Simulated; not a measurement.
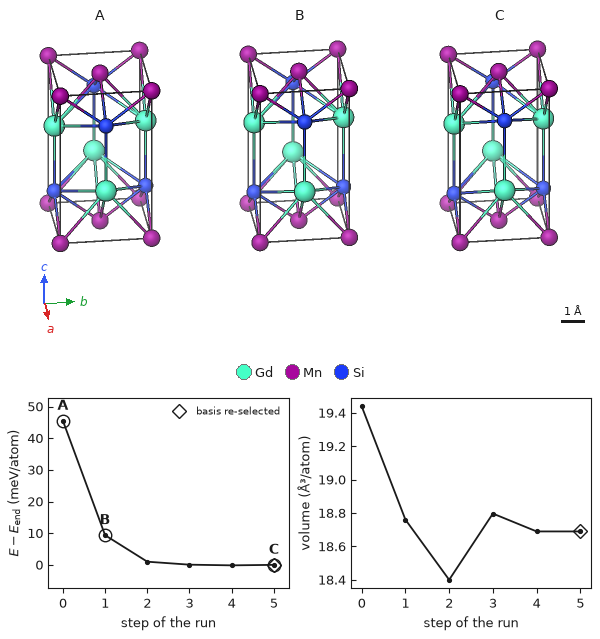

Frames of a relaxation of solid GdMnSi (set up in P4/nmm) (coarse preliminary run), marked on the history of the run. Style: ball-and-stick. Shown: the cell of the calculation, from a free direction.

Method: DFT PBE, scalar-relativistic, plane waves, PAW.

The input:
```yaml
crystal:
  lattice:
    - [4.02934214, 0.0, 0.0]
    - [0.0, 4.02934214, 0.0]
    - [0.0, 0.0, 7.18378728]
  atoms:
    - { symbol: Gd, position: [0.5, 0.0, 0.661], spin: 7.78 }
    - { symbol: Gd, position: [0.0, 0.5, 0.339], spin: 7.78 }
    - { symbol: Mn, position: [0.0, 0.0, 0.0], spin: 2.5 }
    - { symbol: Mn, position: [0.5, 0.5, 0.0], spin: 2.5 }
    - { symbol: Si, position: [0.5, 0.0, 0.22], spin: -0.11 }
    - { symbol: Si, position: [0.0, 0.5, 0.78], spin: -0.11 }
basis:
  ecutwfc: 420
kpoints:
  mp_grid: { grid: [6, 6, 4] }
hamiltonian:
  xc: pbe
scf:
  occupations: { method: gaussian, width: 0.1 }
output:
  forces: true
  stress: true
  eigenvalues: true
  populations: true
  hubbard: { sites: [{ species: Gd, l: f }] }
magnetization:
  spin_polarized: true
relax:
  adjacent_minimum: "off"
  f_tol: 0.05
  max_steps: 80
  cell: { stress_tol: 0.5 }
```

Run as
```bash
dft run input.yaml --threads 8 --pin off --max-ram 14336MiB --backend cpu --events-out ev --progress --plain --runs-dir out
```

> Describe the path.

Over 4 accepted moves (5 points after the start) the energy falls by 45.5 meV per atom. The largest force component goes from 1 to 0.0015 eV/Å. Pressure: −4.97 GPa at the start and 0.00 GPa at the end. The SCF was repeated once at an unchanged geometry on a basis and grid sized afresh for the cell, which shifted the energy by 0.2 meV per atom at most. The largest moves relative to the cell, 0.16 Å, are those of Si5 and Si6. Si6 goes along +c. By element the largest moves are Si 0.16 Å, Gd 0.04 Å. Mn stays in place. The volume changes by −3.9 %, with a = b 4.029 → 3.934 Å (−2.4 %), c 7.184 → 7.246 Å (+0.9 %). Near-neighbour distances that change, for instance: Gd1–Si5 3.168 → 3.395 Å, Mn3–Si5 2.561 → 2.433 Å, Gd1–Mn3 3.161 → 3.118 Å, Gd1–Si6 2.975 → 2.952 Å. The space group stays P4/nmm (No. 129). The program noted that the starting moments weren't kept. Cost: 40 s on 8 threads of Intel(R) Xeon(R) Platinum 8259CL CPU @ 2.50GHz (Skylake/Cascade Lake), on a shared host, peak memory 1 GiB. From step 0 to 1: Gd and Si atoms move most (0.10 Å), volume −3.5 %, energy −36.1 meV per atom. From step 1 to 5: Si atoms move most (0.07 Å), volume −0.4 %, energy −9.4 meV per atom.
